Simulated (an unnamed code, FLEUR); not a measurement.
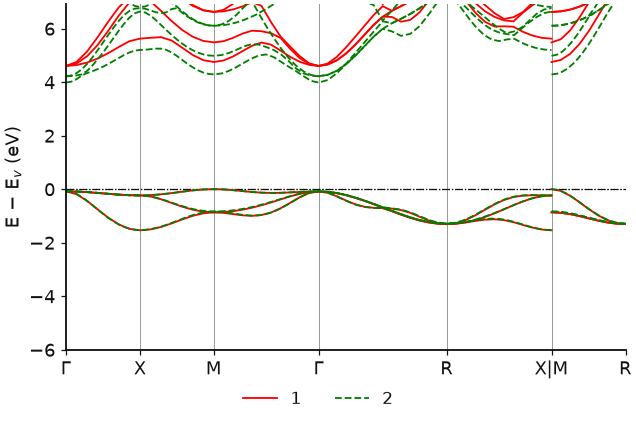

Band structures of CsCl-type CsI, space group Pm-3m, 2 atoms in the cell (cubic a = 4.567 Å), by two methods on the same cell. Each is counted from its own valence-band top.

Which curve is which? The methods: exchange-only PBE (unnamed code), SCAN (FLEUR).

1 is SCAN (FLEUR); 2 is exchange-only PBE (unnamed code). SCAN (FLEUR) gives a gap of 4.60 eV along the path and exchange-only PBE (unnamed code) gives a gap of 3.98 eV along the path.

Settings. SCAN (FLEUR): all-electron, no spin polarisation, no spin-orbit coupling, 6×6×6 k mesh, Fermi-Dirac smearing of 0.05 eV (FLEUR). exchange-only PBE (unnamed code): exchange-only PBE, unnamed-code PAW, no spin polarisation, no spin-orbit coupling, 6×6×6 k mesh, 420 eV cutoff, Fermi-Dirac smearing of 0.05 eV (unnamed code).

The two runs differ in program as well. Spin-orbit coupling is left out, which matters for Cs and I. LDA, GGA and most meta-GGA functionals understate gaps. exchange-only PBE (unnamed code): the PAW data sets were made with another functional. SCAN (FLEUR): the meta-GGA is that of a development version, with a GGA for the radial functions and cores and without core tails.

Wall times with 2 atoms in the input: unnamed code, 2.4 s on 2 threads of Arm Neoverse V2. The hosts were shared with other jobs. The unnamed code was a development build.
